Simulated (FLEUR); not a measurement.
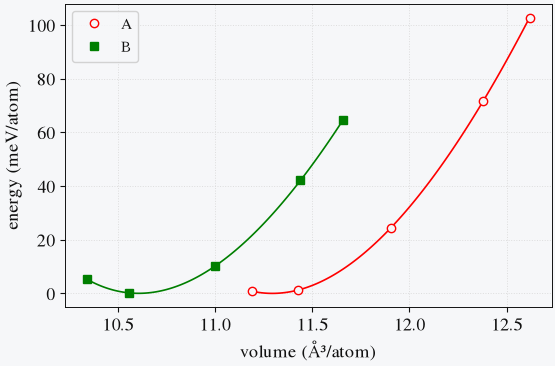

The figure compares two calculations of the energy against volume, each curve from its own zero. The first is for Ni₃Ge, space group Pm-3m (No. 221).

The cell holds 4 atoms.

How it was computed, with FLEUR MaX-R8.1 (later development tree): all-electron LAPW DFT, collinear spins; energies at scaled volumes of the given cell, shape and fractions fixed, counted from the fit's minimum, third-order Birch-Murnaghan fit. Level: LDA, collinear spin.

| setting | value |
| --- | --- |
| k mesh | 8×8×8 |
| occupations | Fermi–Dirac |
| smearing width | 0.05 eV |
| potentials | all electron |
| program settings | basis FLAPW, kmax 4.62 1/bohr |

In the second, Ge is replaced by Pt on all its sites, which gives Ni₃Pt in the same structure.

Which of A and B is the second calculation, and what did the change do?

A. The equilibrium volume rises from 10.61 to 11.29 Å³/atom (+6.4 %) and the bulk modulus rises from 240 to 264 GPa (+10 %).

For Ni₃Pt, limits of the calculation: spin-orbit coupling left out, heavy elements.

V0 and the bulk modulus come from third-order Birch–Murnaghan fits.
